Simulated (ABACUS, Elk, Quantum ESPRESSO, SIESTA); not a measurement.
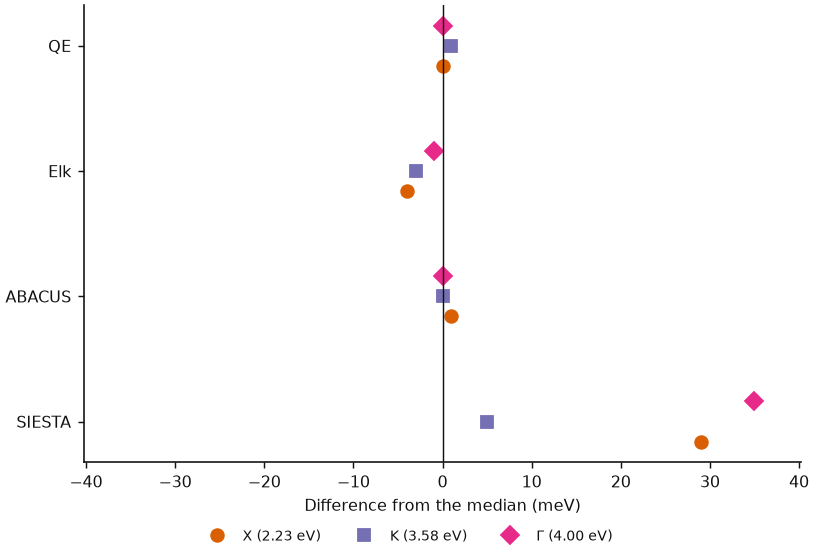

Lowest conduction level at each named k point, counted from the valence-band top at Γ, for rocksalt CaS, space group Fm-3m (No. 225), 2 atoms in the primitive cell; cubic a = 5.686 Å. Four programs ran PBEsol (no spin polarisation, no spin-orbit coupling) on the same cell and 8×8×8 k mesh. The plot shows each result less the median of the plane-wave and all-electron runs, which the legend gives.

> What spread should one expect between these programs?

The plane-wave and all-electron programs (Elk, Quantum ESPRESSO and ABACUS) agree within 5 meV at these points. SIESTA departs by up to +35 meV (at Γ). At a point that isn't plotted the departure is larger: +158 meV for SIESTA at L.

```csv
program,kind,valence electrons,X (eV),K (eV),Γ (eV)
SIESTA,local basis,16,2.259,3.583,4.037
ABACUS,plane waves,16,2.231,3.578,4.002
Elk,all-electron,–,2.226,3.575,4.001
Quantum ESPRESSO,plane waves,16,2.230,3.579,4.002
```

Settings. PseudoDojo 0.4 standard (PBEsol files), Fermi-Dirac smearing of 0.05 eV (SIESTA). PseudoDojo NC SR 0.4.1 PBEsol standard, 925 eV cutoff, Fermi-Dirac smearing of 0.05 eV (ABACUS). all-electron APW+lo, Fermi-Dirac smearing of 0.05 eV (Elk 11.2.3 (patched build)). GBRV 1.5 PBEsol, 612 eV cutoff, Fermi-Dirac smearing of 0.05 eV (Quantum ESPRESSO 7.5).

LDA, GGA and most meta-GGA functionals understate gaps. SIESTA: the basis of atomic orbitals isn't converged, which shifts gaps and empty levels.

Wall-clock times with 2 atoms in the input: PBEsol single point in Quantum ESPRESSO, 13 s on 2 MPI ranks. The hosts were shared with other jobs, which can slow a run.
